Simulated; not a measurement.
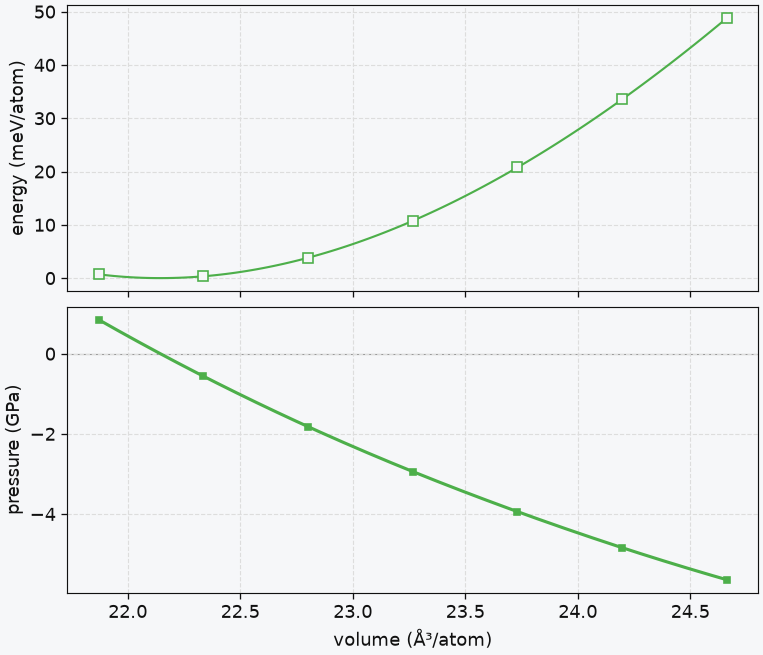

The picture above shows the energy and pressure against volume for EuCd₂P₂, space group P-3m1 (No. 164).

Cell as given: a = 4.340 Å, b = 4.340 Å, c = 7.133 Å, α = 90.00°, β = 90.00°, γ = 120.00°; 5 atoms.

How it was computed, with an electronic-structure code: plane-wave DFT, collinear spins; energies at scaled volumes of the given cell, shape and fractions fixed, counted from the fit's minimum, third-order Birch-Murnaghan fit. Level: PBEsol, collinear spin.

```json
{"setting": "k mesh", "value": "7×7×4"}
{"setting": "occupations", "value": "Fermi–Dirac"}
{"setting": "smearing width", "value": "0.05 eV"}
{"setting": "potentials", "value": "built-in PAW"}
{"setting": "wave cutoff", "value": "420 eV"}
{"setting": "density cutoff", "value": "1680 eV"}
```

Question: Give the fitted equation-of-state parameters.

Answer: A third-order Birch–Murnaghan fit gives V0 = 22.14 Å³/atom, B0 = 66.1 GPa and B′ = 4.3.

Question: What does the pressure do across the range?

Answer: It falls from 0.85 GPa at volume 21.87 Å³/atom to −5.64 GPa at 24.66 Å³/atom, and changes sign near 22.15 Å³/atom.

Note: the atomic fractions, and in a volume scan the shape, are frozen while scaling, which makes layered, chain and framework solids too stiff.

The computed values:

```
volume (Å³/atom)  energy (meV/atom)  pressure (GPa)
           21.87               0.71            0.85
           22.34               0.33           -0.56
           22.80               3.83           -1.82
           23.27              10.76           -2.94
           23.73              20.78           -3.94
           24.20              33.55           -4.84
           24.66              48.80           -5.64
```

The PBEsol equation of state behind this (5 atoms in its input) took 1.9 min of wall time on 2 threads of Arm Neoverse V2. The host was shared, so the time is rough. The program was a development build.
